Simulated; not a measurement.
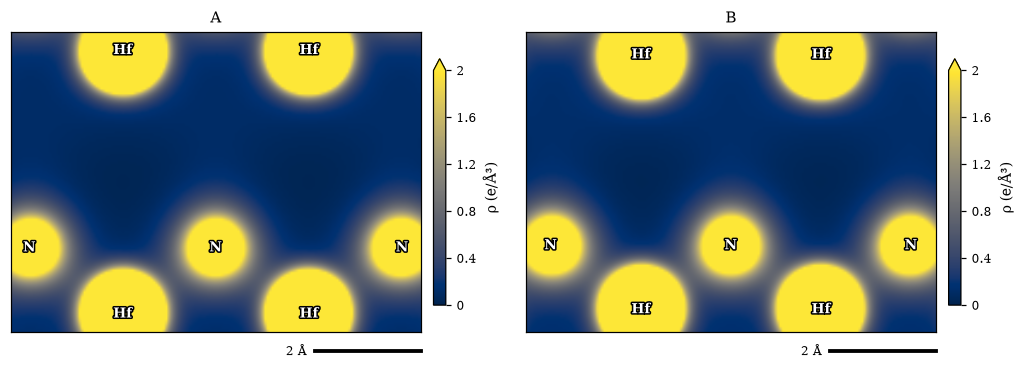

HfN. The valence charge density (pseudo) of two cells that differ in size, on the (101̄) plane of each (indices in the axes of the calculation cell), at one length scale and on one colour scale: A has 15.4 Å³ an atom and B 13.9.

All numbers below come from Kohn-Sham DFT of a periodic cell, PBEsol, built-in PAW.

In a PAW calculation such maps are meaningful between the atoms, not at the nuclei.

What changes from the larger cell to the smaller?

Answer. From the larger cell to the smaller, Hf–N goes from 2.15 to 2.08 Å, and the density at its midpoint from 0.7 to 0.83 e/Å³; the pressure goes from −12 to 8 GPa.

Cost: of two timed runs behind this (PBEsol single point), the shorter needed 4.7 s of wall time and the longer 5.2 s, on 2 threads of Intel Xeon at 2.5 GHz (Skylake/Cascade Lake). Shared hosts; development build.
